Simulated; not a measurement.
CsSb: space group P2_12_12_1 (No. 19), a = 7.548 Å, b = 7.821 Å, c = 13.530 Å, α = 90.00°, β = 90.00°, γ = 90.00°. Source: the geometry relaxed with the program, DFT, PBE, plane waves, PAW. Forms under 0.4 % of the area are left out. Forms are taken in the Laue class: a face and its opposite count as one form.

**What shape follows from the Bravais–Friedel–Donnay–Harker rule?**

The forms computed, by share of the surface:

```json
{"form": "{011}", "faces": "4", "d (Å)": "6.771", "share of area (%)": "38.8"}
{"form": "{101}", "faces": "4", "d (Å)": "6.592", "share of area (%)": "36.6"}
{"form": "{002}", "faces": "2", "d (Å)": "6.765", "share of area (%)": "15.8"}
{"form": "{110}", "faces": "4", "d (Å)": "5.431", "share of area (%)": "8.9"}
```

The crystal is roughly equant (blocky). Widths along a, b and c stand as 1.00 : 0.98 : 0.85.

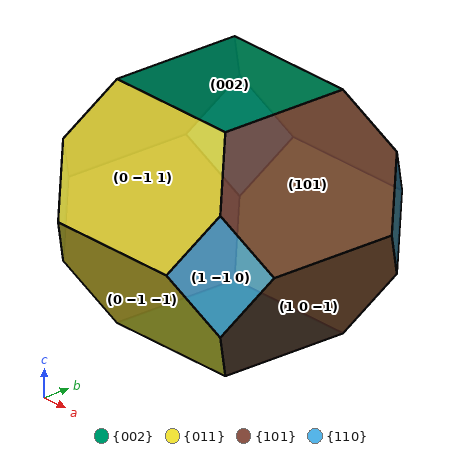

The computed shape, faces indexed. The rule is geometric and ignores bonding and growth conditions.

Run time: the PBE relaxation behind this (16 atoms in its input) took 72 s of wall time on one NVIDIA H100 GPU, with 2 threads of AMD EPYC 7R13 (Zen 3). The host was shared, and the program was a development build.
